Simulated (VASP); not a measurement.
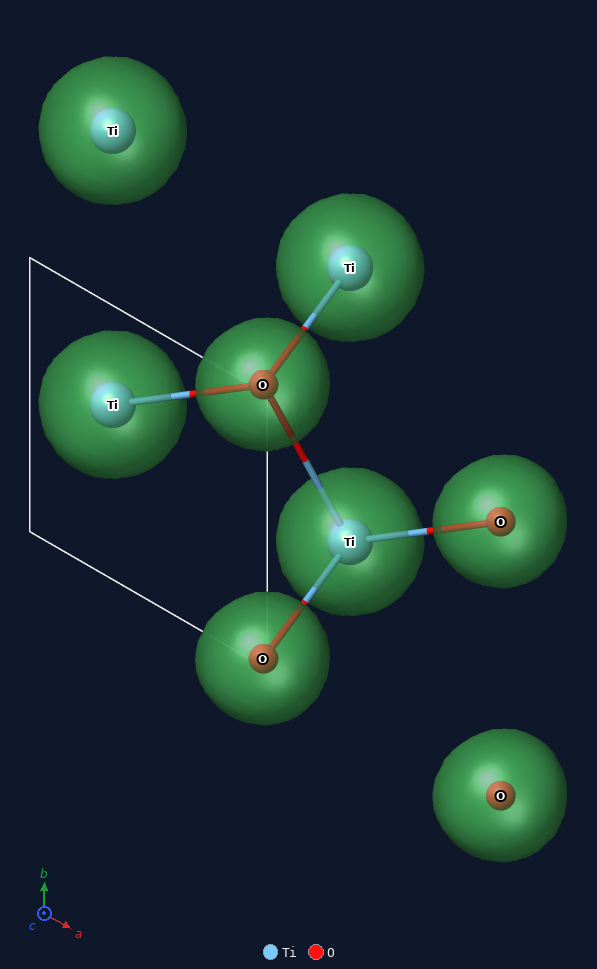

TiO. Isosurface of the valence charge density (pseudo) at 1 e/Å³ (green), seen along the c axis. Sticks mark near contacts.

Space group P1; changed on purpose from its base cell (all Ti atoms moved 0.5 A in one direction); not relaxed (largest force 1.0 eV/Å); computed pressure about −29 GPa in this cell.

Method: Kohn-Sham DFT of a periodic cell, LDA, VASP PAW LDA potentials, recommended in VASP 6.6.1.

The density is the valence pseudo-density of a PAW calculation; it isn't the true density close to the nuclei.

> How is the density connected at this value?

At this value the density breaks into separate islands; it holds about 70 % of the electrons treated as valence. It bridges none of the near contacts. It is pinched off along the shortest Ti–O (1.99 Å), Ti–O (2.05 Å) and Ti–O (2.31 Å) contacts. On the grid the lowest density along these lines, outside the cores, is 0.65 e/Å³ (Ti–O, 1.99 Å), 0.55 e/Å³ (Ti–O, 2.05 Å) and 0.31 e/Å³ (Ti–O, 2.31 Å).

The VASP run behind this (2 atoms in its input) took 39 s of wall time on one MPI rank of Intel Xeon 6975P-C (Granite Rapids). Command: `mpirun -np 1 vasp_std > vasp.out`. The host was shared, so the time is rough.
